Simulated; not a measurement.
## A point defect in Si: an electron-density study

Supercell: a = 7.59 Å, b = 7.59 Å, c = 12.71 Å, α = 90.00°, β = 90.00°, γ = 120.00°.

The calculation used DFT PBE, scalar-relativistic, plane waves, PAW.

Core electrons are frozen (PAW), so the maps are meaningful between the atoms, not at the nuclei.

### 1. The defect

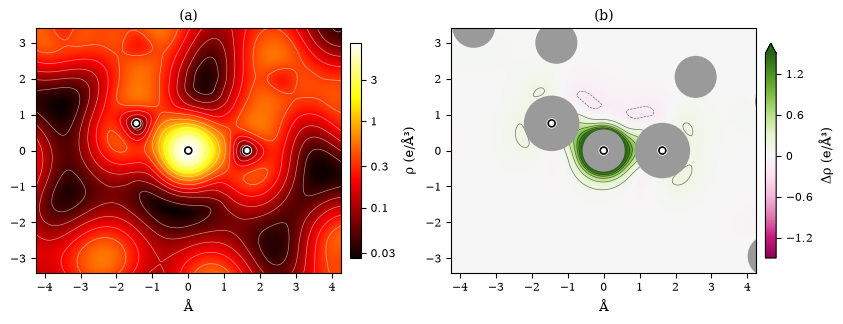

A point defect in Si, in a 32-site supercell (relaxed): (a) valence pseudo-density and (b) its difference from the perfect crystal, on a plane through the defect site (centre) and two of its neighbours; periodic copies of the defect may show near the edges. Circles mark nuclei; grey discs cover the cores in (b).

Host space group P6_3/mmc; k mesh 3×3×1, Gaussian smearing of 0.05 eV; spin-polarised. Periodic copies of the defect are only 7.6 Å apart, so its states may overlap. The defect started at one place with small seeded moments; other sites and spin states weren't tried.

Which defect is it: interstitial H, interstitial Li or interstitial O?

Interstitial O: the cell holds an extra atom off the host sites. Counted by group (filled d shells left out), the cell holds 6 valence electrons more than the perfect one, and no moment.

### 2. States near the Fermi level

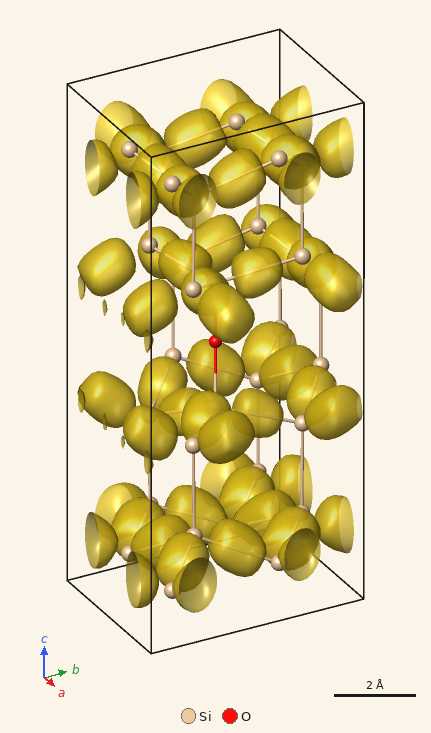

Interstitial O in Si (32-site supercell, relaxed). Density of the Kohn–Sham states between −0.79 and −0.18 eV from the Fermi level (set midway between the highest filled and lowest empty level), scaled to one electron: yellow surface at 0.004 1/Å³, in the supercell (defect at the centre) seen slightly off an axis.

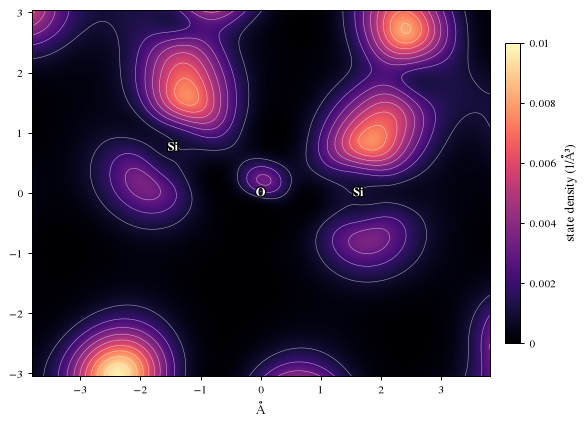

The same field as a map on a plane through the defect site (centre) and two of its neighbours; periodic copies of the defect may show near the edges.

Describe this state.

The summed density of these states is spread over much of the cell: under 10 % lies on the three atoms within 2.0 Å of the site, out of 33. Shares are sums over atomic cells sized by the Bader volumes. Projected on a minimal set of atomic orbitals, a measure other than the cells, its character is Si 3p (over 95 %). The window holds 2 spin-orbitals, filled. The perfect supercell's gap on this k mesh is 0.6 eV (semilocal functionals narrow gaps, and a coarse mesh can miss the band edges).

### 3. Changing the charge

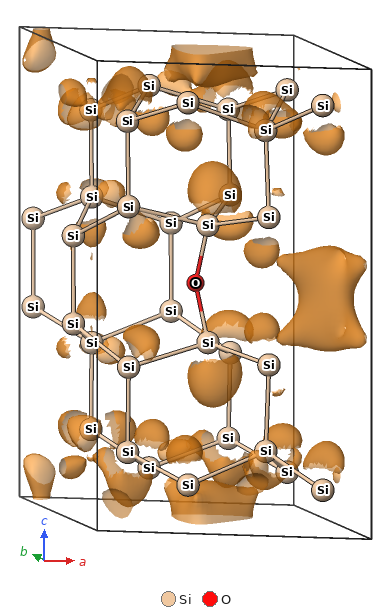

*Interstitial O in Si (32-site supercell, charge −1 at the neutral defect's positions). Change of density from the neutral defect, for each electron added, positive where density is gained: orange surfaces at +0.003, none at −0.003 1/Å³, in the supercell (defect at the centre) seen slightly off an axis (the regions close to the nuclei are left out). Cores are masked to 0.8 Å (Si) and 0.6 Å (O).*

Host space group P6_3/mmc; k mesh 3×3×1, Gaussian smearing of 0.05 eV; spin-polarised; the charge is compensated by a uniform background, with no correction for the cell's size. The O atom has relaxed 1.2 Å away from where it was put; distances are from its end position. Periodic copies of the defect are only 7.6 Å apart, so its states may overlap. The defect started at one place with small seeded moments; other sites and spin states weren't tried.

Does the defect hold the charge?

The map is the change of the whole density, so it holds the host's screening as well as the carrier: under 10 % of it stands above the even share that like atoms far from the site hold, and under 10 % lies on the three atoms within 2.0 Å of the site, out of 33. Shares are sums over atomic cells sized by the Bader volumes. Neither charge state keeps a moment in this calculation; in the one with an odd electron count both spins share partly filled bands, which isn't shown to be the ground state. The charged cell has no gap at its Fermi level and the moment changes by less than the charge: the charge is exchanged largely with partly filled bands or levels, so in this small cell it isn't a clean charge state of the defect, whatever the isolated defect does.

Timing: 5 timed runs behind this (inputs of 32 to 33 atoms) needed 4.5 s to 5.1 min of wall time each (median 5 min), on 4 threads of Arm Neoverse N1. Launch command: `dft run input.yaml --threads 4 --pin off --max-ram 10240MiB --backend cpu --events-out ev --progress --plain --runs-dir out`. The machines were shared, and the program was a development build.
